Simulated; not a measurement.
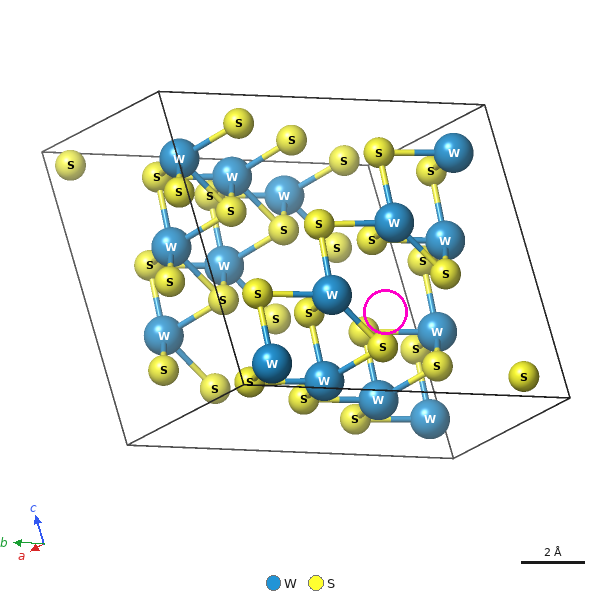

Ball-and-stick representation of a periodic structure, projected from a general direction. The edges of the supercell are marked. The host is WS₂, in a cell of 48 sites, and the cell carries a charge of -2. A ring marks the defect's site.

Name the defect and give its surroundings.

Answer. A tungsten vacancy. Around the empty site lie six S at about 2.5 Å.

The numbers come from an electronic-structure code, DFT PBE, scalar-relativistic, plane waves, PAW, using a kinetic-energy cutoff of 420 eV, the zone sampled with 2×2×2 points, Gaussian smearing of 0.01 eV, collinear spins.

Does a spin moment come with the defect?

Answer. Yes, a net moment of 2.0 μB per cell in this solution.

The atoms were relaxed in the host's cell with DFT PBE, scalar-relativistic, plane waves, PAW.

Run time: the PBE relaxation behind this (47 atoms in its input) took 3 min of wall time on 4 threads of Intel Xeon Platinum 8488C (Sapphire Rapids), with a peak memory of 5.2 GiB. The machine was shared with other jobs. The program was a development build.
